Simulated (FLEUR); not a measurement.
**A series of single points on La**

System: La (Im-3m, 1 atom in the cell).
Method: Kohn-Sham DFT of a periodic cell, PBE, all-electron, no spin polarisation (FLEUR MaX-R8.1 (later development tree)).

The 7 runs differ only in the geometry, by an even scaling of the cell at fixed fractional positions. The structure derives from a Materials Project entry.

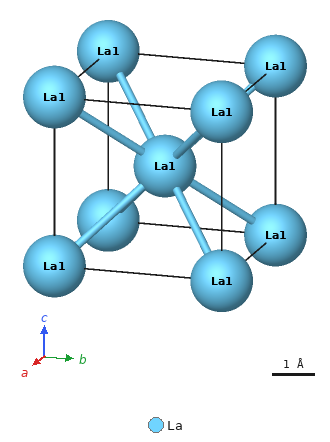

Figure 1. The structure of run 4 (ball-and-stick view of the cell 2 times as large as that of the calculation, set on its symmetry axes, seen slightly off an axis; atoms are numbered from 1 in the order of the input).

## Input of run 4
```
<?xml version="1.0" encoding="UTF-8" standalone="no"?>
<fleurInput fleurInputVersion="0.39">
   <comment>
      La                                                                                                  
   </comment>
   <calculationSetup>
      <cutoffs Kmax="3.8" Gmax="11.8" GmaxXC="11.8" numbands="0"/>
      <scfLoop itmax="60" minDistance="0.00001" maxIterBroyd="15" imix="Anderson" alpha="0.05" precondParam="0.0" spinf="2.0" sdNocoIR="T"/>
      <coreElectrons ctail="T" frcor="F" kcrel="0" coretail_lmax="0"/>
      <xcFunctional name="pbe" relativisticCorrections="F"/>
      <magnetism jspins="1"/>
      <soc l_soc="F" theta="0.0" phi="0.0" spav="F"/>
      <expertModes spex="0" secvar="F"/>
      <geometryOptimization l_f="T" forcealpha="1.0" forcemix="BFGS" epsdisp="0.0005" epsforce="0.0002"/>
      <ldaU l_linMix="F" mixParam="0.05" spinf="1.0"/>
   </calculationSetup>
   <cell>
      <bzIntegration valenceElectrons="11.0" mode="hist" fermiSmearingEnergy="0.00183747">
         <kPointListSelection listName="default-1"/>
         <!-- k-points included here -->
         <xi:include xmlns:xi="http://www.w3.org/2001/XInclude" href="kpts.xml"> </xi:include>
      </bzIntegration>
      <!-- symmetry operations included here -->
      <xi:include xmlns:xi="http://www.w3.org/2001/XInclude" href="sym.xml"> </xi:include>
      <bulkLattice scale="1.0">
         <bravaisMatrix>
            <row-1>   -4.0134590591058972     4.0134590591058972     4.0134590591058972</row-1>
            <row-2>    4.0134590591058972    -4.0134590591058972     4.0134590591058972</row-2>
            <row-3>    4.0134590591058972     4.0134590591058972    -4.0134590591058972</row-3>
         </bravaisMatrix>
      </bulkLattice>
   </cell>
   <atomSpecies>
      <species name="Lanthanum (La)" element="La" atomicNumber="57">
         <mtSphere radius="2.66" gridPoints="879" logIncrement="0.015"/>
         <atomicCutoffs lmax="11" lnonsphr="8"/>
         <electronConfig flipSpins="F">
            <coreConfig>(1s1/2) (2s1/2) (2p1/2) (2p3/2) (3s1/2) (3p1/2) (3p3/2) (4s1/2) (3d3/2) (3d5/2) (4p1/2) (4p3/2) (4d3/2) (4d5/2)</coreConfig>
            <valenceConfig>(5s1/2) (5p1/2) (5p3/2) (6s1/2) (5d3/2) (5d5/2)</valenceConfig>
            <stateOccupation state="(5d3/2)" spinUp="0.200000" spinDown="0.200000"/>
            <stateOccupation state="(5d5/2)" spinUp="0.300000" spinDown="0.300000"/>
         </electronConfig>
         <energyParameters s="6" p="5" d="5" f="4"/>
         <lo type="SCLO" l="0" n="5" eDeriv="0"/>
         <lo type="HELO" l="1" n="6" eDeriv="0"/>
         <lo type="HELO" l="1" n="6" eDeriv="1"/>
         <lo type="SCLO" l="2" n="5" eDeriv="2"/>
         <lo type="SCLO" l="3" n="4" eDeriv="2"/>
      </species>
   </atomSpecies>
   <atomGroups>
      <atomGroup species="Lanthanum (La)">
         <relPos label="                   1">.0000000000 .0000000000 .0000000000</relPos>
         <force calculate="T" relaxXYZ="TTT"/>
      </atomGroup>
   </atomGroups>
   <output dos="F" band="F" slice="F">
      <checks vchk="F" cdinf="F"/>
      <bandDOS minEnergy="-.5*Htr" maxEnergy="0.5*Htr" sigma="0.015" storeEVData="T"/>
      <vacuumDOS vacdos="F" integ="F" star="F" nstars="0" locx1="0.0" locy1="0.0" locx2="0.0" locy2="0.0" nstm="0" tworkf="0.0"/>
      <unfoldingBand unfoldBand="F" supercellX="1" supercellY="1" supercellZ="1"/>
      <plotting iplot="0" polar="F">
         <plot TwoD="T" vec1="  1.0  0.0  0.0" vec2="  0.0  1.0  0.0" vec3="  0.0  0.0  1.0" zero="  0.0  0.0  0.0" file="plot"/>
      </plotting>
      <chargeDensitySlicing numkpt="0" minEigenval="0.0" maxEigenval="0.0" nnne="0" pallst="F"/>
      <specialOutput eonly="F"/>
      <moessbauerParams electricFieldGradient="T" isomerShift="T" coreHyperfine="T" valenceHyperfine="T"/>
      <magneticCircularDichroism mcd="F" energyLo="-10.0" energyUp="0.0"/>
   </output>
  <!-- We include the file relax.xml here to enable relaxations (see documentation) -->
  <xi:include xmlns:xi="http://www.w3.org/2001/XInclude" href="relax.xml"> <xi:fallback/> </xi:include>
</fleurInput>
```

Command:
```bash
inpgen -f crystal.txt -profile fastHighL; fleur_MPI
```

Run 2 has the same physical settings and fractional positions; its lattice vectors (Å) are:
```
  -2.095127    2.095127    2.095127
   2.095127   -2.095127    2.095127
   2.095127    2.095127   -2.095127
```

## Results, with one run withheld

| run | volume per atom (Å³) | free energy per atom, from the lowest run given (meV) |
| --- | --- | --- |
| 1 | 36.020 | 5.21 |
| 2 | 36.787 | ? |
| 3 | 37.553 | 0.00 |
| 4 | 38.320 | 1.29 |
| 5 | 39.086 | 4.87 |
| 6 | 39.852 | 10.62 |
| 7 | 40.619 | 18.33 |

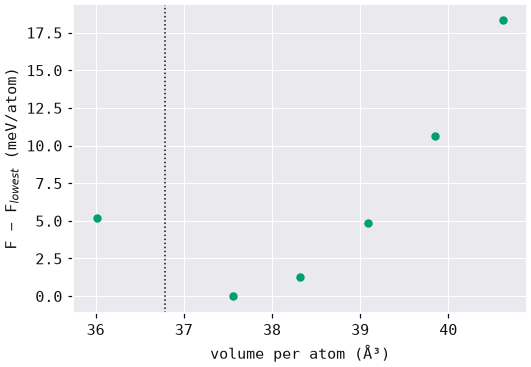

Figure 2. Free energy per atom of the runs given; the dotted line marks run 2.

What should run 2 give?

A cubic polynomial in V^(−2/3) (the Birch–Murnaghan form), fitted to the 6 runs given, misses them by at most 0.01 meV per atom. With x = V^(−2/3) − 0.08767 Å⁻², it reads F = 2.0188 − 2648.5 x + 8.771e+05 x² − 4.9332e+06 x³ (meV per atom). At run 2 it gives 1.24 meV per atom, and the run itself gives 1.23. The fit has its minimum at 37.537 Å³ per atom, where V d²F/dV² gives 25.8 GPa: the bulk modulus at this level, since symmetry fixes the shape and the positions.

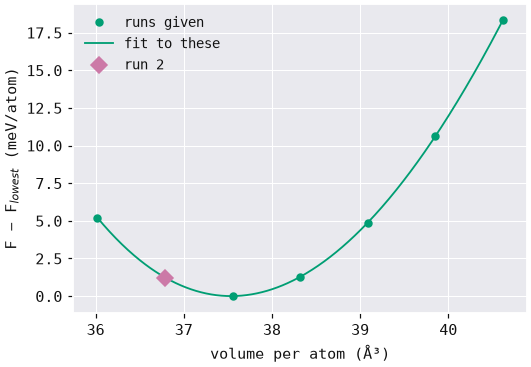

Figure 3. The fit and the withheld run.

## Output (run 2)
```
Welcome to FLEUR        (www.flapw.de)
      MaX-Release 8.1          (www.max-centre.eu)

 ========== k-point set info ==========
 Selected k-point list: default-1
 k-point list type: mesh
 9 x 9 x 9
 Number of k points: 35

 ------------Calculation Setup---------------------------
 Number of MPI-tasks      :            1
 Number of PE/node        :            1
 Number of OMP-threads    :            1
 Most efficient MPI parallelization for:
           1           5           7          35
 Additional eigenvalue parallelization possible
 Number of basis functions:          276
 Approximate size of matrices (H+S) per k-point:         0.001 GB
 --------------------------------------------------------

 Iteration:     1   Distance:       3.69457822 me/bohr^3

 Iteration:     2   Distance:       3.49844027 me/bohr^3

 Iteration:     3   Distance:       0.69047128 me/bohr^3

 Iteration:     4   Distance:       0.29373243 me/bohr^3

 Iteration:     5   Distance:       0.23423826 me/bohr^3

 Iteration:     6   Distance:       0.02587196 me/bohr^3

 Iteration:     7   Distance:       0.02596837 me/bohr^3

 Iteration:     8   Distance:       0.00205099 me/bohr^3

 Iteration:     9   Distance:       0.00029522 me/bohr^3

 Iteration:    10   Distance:       0.00027100 me/bohr^3

 Iteration:    11   Distance:       0.00000626 me/bohr^3

 ********************************************************************
 Run finished successfully
 Stop message:
   all done
 ********************************************************************
```

Wall times: PBE equation of state (6 runs), 11 to 13 s each; PBE single point, 19 s. They ran on one thread of Arm Neoverse V1. The times give a sense of scale, and aren't a controlled comparison. The hosts were shared, so the times are rough.
